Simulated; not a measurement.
System: Li8Nb8NO23 (cell charge +1, with a compensating background) (cell with a defect).

Input file:

```
crystal:
  lattice:
    - [-5.2454048441, -3.0284358988, 4.8170482717]
    - [5.2454048441, -3.0284358988, 4.8170482717]
    - [0.0, 6.0568717976, 4.8170482717]
  atoms:
    - { symbol: Li, position: [0.6395795288, 0.6439989119, 0.6441467324] }
    - { symbol: Li, position: [0.1444582807, 0.1446356026, 0.639261696] }
    - { symbol: Li, position: [0.1443369867, 0.64373522, 0.1390437055] }
    - { symbol: Li, position: [0.6441434574, 0.1326236661, 0.1540670165] }
    - { symbol: Li, position: [0.3467392286, 0.3533050363, 0.3540458491] }
    - { symbol: Li, position: [0.8658278018, 0.8550746957, 0.3616554279] }
    - { symbol: Li, position: [0.8559209326, 0.3523717604, 0.8619550466] }
    - { symbol: Li, position: [0.3542948484, 0.8608898432, 0.8592377245] }
    - { symbol: Nb, position: [0.8586563343, 0.859067949, 0.8529263391] }
    - { symbol: Nb, position: [0.3567192535, 0.3524049974, 0.8570236187] }
    - { symbol: Nb, position: [0.3525720224, 0.8553904027, 0.3553749888] }
    - { symbol: Nb, position: [0.8562258904, 0.3652208563, 0.3534108887] }
    - { symbol: Nb, position: [0.1404706308, 0.1453758733, 0.1459269886] }
    - { symbol: Nb, position: [0.6438450095, 0.6527198786, 0.1410467509] }
    - { symbol: Nb, position: [0.6450676163, 0.1428785369, 0.6408061234] }
    - { symbol: Nb, position: [0.1456784464, 0.6415541857, 0.6457927653] }
    - { symbol: "N", position: [0.6138464648, 0.4107853126, 0.2426148974] }
    - { symbol: O, position: [0.1106768038, 0.9154054608, 0.2410240026] }
    - { symbol: O, position: [0.1106622266, 0.4135379753, 0.7395088383] }
    - { symbol: O, position: [0.6138344027, 0.9150157792, 0.7422572541] }
    - { symbol: O, position: [0.2390011977, 0.6116202105, 0.4155416249] }
    - { symbol: O, position: [0.7480735479, 0.1035746339, 0.4197675918] }
    - { symbol: O, position: [0.7416812432, 0.6114102461, 0.9168332284] }
    - { symbol: O, position: [0.2404290332, 0.1125768547, 0.9167040616] }
    - { symbol: O, position: [0.4152261376, 0.2380516475, 0.6116545647] }
    - { symbol: O, position: [0.9162891524, 0.7414034795, 0.6140648104] }
    - { symbol: O, position: [0.9123586261, 0.2442029692, 0.1104724191] }
    - { symbol: O, position: [0.4136104551, 0.745233825, 0.1088291962] }
    - { symbol: O, position: [0.3868377616, 0.5824578668, 0.7587039115] }
    - { symbol: O, position: [0.8896845089, 0.087679434, 0.7587292082] }
    - { symbol: O, position: [0.8939105576, 0.591777992, 0.2601922866] }
    - { symbol: O, position: [0.3875864452, 0.0825617306, 0.2584397928] }
    - { symbol: O, position: [0.7528666513, 0.3916718408, 0.5803963796] }
    - { symbol: O, position: [0.2593388103, 0.8881547566, 0.584429524] }
    - { symbol: O, position: [0.2569177098, 0.3881677372, 0.0838291838] }
    - { symbol: O, position: [0.7618312417, 0.8916574617, 0.0826531764] }
    - { symbol: O, position: [0.582130268, 0.7544546307, 0.3872924809] }
    - { symbol: O, position: [0.087184264, 0.2571997514, 0.3838326217] }
    - { symbol: O, position: [0.0860483152, 0.7598854311, 0.8879841776] }
    - { symbol: O, position: [0.5854379066, 0.2602655565, 0.8885231055] }
  host:
    lattice:
      - [2.6227024221, 1.5142179494, 4.8170482717]
      - [-2.6227024221, 1.5142179494, 4.8170482717]
      - [0.0, -3.0284358988, 4.8170482717]
    atoms:
      - { symbol: Li, position: [0.6428904833, 0.6428904833, 0.6428904833] }
      - { symbol: Li, position: [0.3571095167, 0.3571095167, 0.3571095167] }
      - { symbol: Nb, position: [0.8557844099, 0.8557844099, 0.8557844099] }
      - { symbol: Nb, position: [0.1442155901, 0.1442155901, 0.1442155901] }
      - { symbol: O, position: [0.0440767712, 0.4374448816, 0.7867164489] }
      - { symbol: O, position: [0.7867164489, 0.0440767712, 0.4374448816] }
      - { symbol: O, position: [0.4374448816, 0.7867164489, 0.0440767712] }
      - { symbol: O, position: [0.9559232288, 0.5625551184, 0.2132835511] }
      - { symbol: O, position: [0.2132835511, 0.9559232288, 0.5625551184] }
      - { symbol: O, position: [0.5625551184, 0.2132835511, 0.9559232288] }
total_charge: 1
basis:
  ecutwfc: 420
  xc_grid: 2
kpoints:
  mp_grid: { grid: [2, 2, 2], shift: [0.5, 0.5, 0.5] }
hamiltonian:
  xc: pbe
scf:
  occupations: { method: gaussian, width: 0.01 }
output:
  forces: true
  stress: false
  eigenvalues: true
  charged_corrections:
    defect_position: [0.61208067, 0.41539661, 0.24076083]
    epsilon: [[31.6846, 0.0, 0.0], [0.0, 31.6846, 0.0], [0.0, 0.0, 12.9625]]
  write_density: true
  write_potential: true
  elf: true
  volumetric_format: npy
relax:
  adjacent_minimum: "off"
  f_tol: 0.025
  max_steps: 45
```

Run with:

```sh
dft run input.yaml --threads 4 --pin off --max-ram 10240MiB --backend cpu --events-out ev --progress --plain --runs-dir out
```

The fields are those of the run's last geometry, not of the input's.

Level of theory: DFT PBE, scalar-relativistic, plane waves, PAW.

> What will maps of the valence pseudo-density and electron localisation function show?

Nb–N (2.08 Å): ρ is about 0.82 e/Å³ halfway; the ELF peaks at about 0.85 in the valence shell of N, 0.6 Å from its nucleus, and drops to about 0.30 between the two atoms.

> Does the calculation make it a metal, or give it a gap?

It is gapped, with a Kohn–Sham gap of 2.3 eV at the computed k-points, an upper bound to the gap of this method.

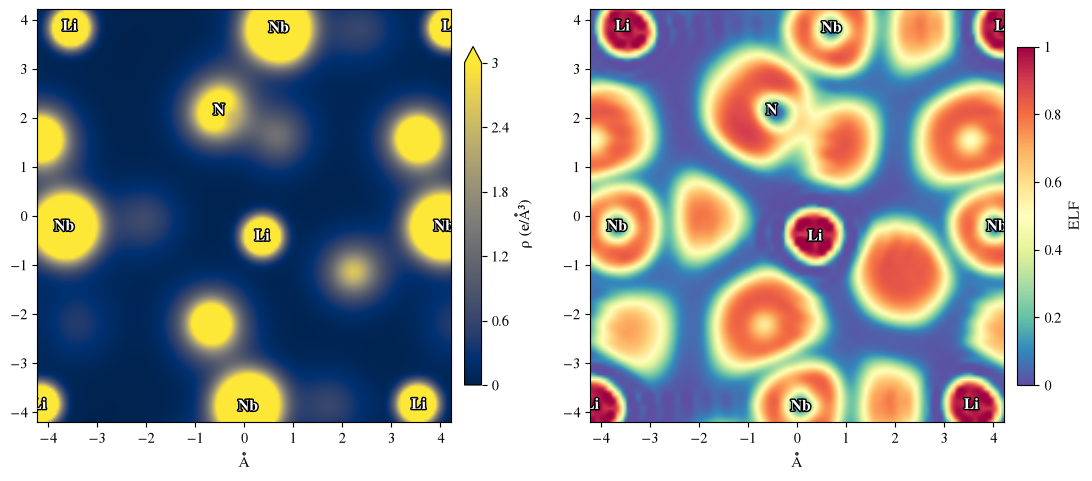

Computed valence pseudo-density and electron localisation function on the (010) plane of the calculation cell, in this order. Atoms just off the plane (O, 0.3 Å away) can leave unmarked features too.

In a PAW calculation such maps are meaningful between the atoms, not at the nuclei.

Timing: the PBE relaxation behind this (40 atoms in its input) took 2.4 min of wall time on 4 threads of Intel Xeon 6975P-C (Granite Rapids), with a peak memory of 1.9 GiB. The machine was shared with other jobs. The program was a development build.
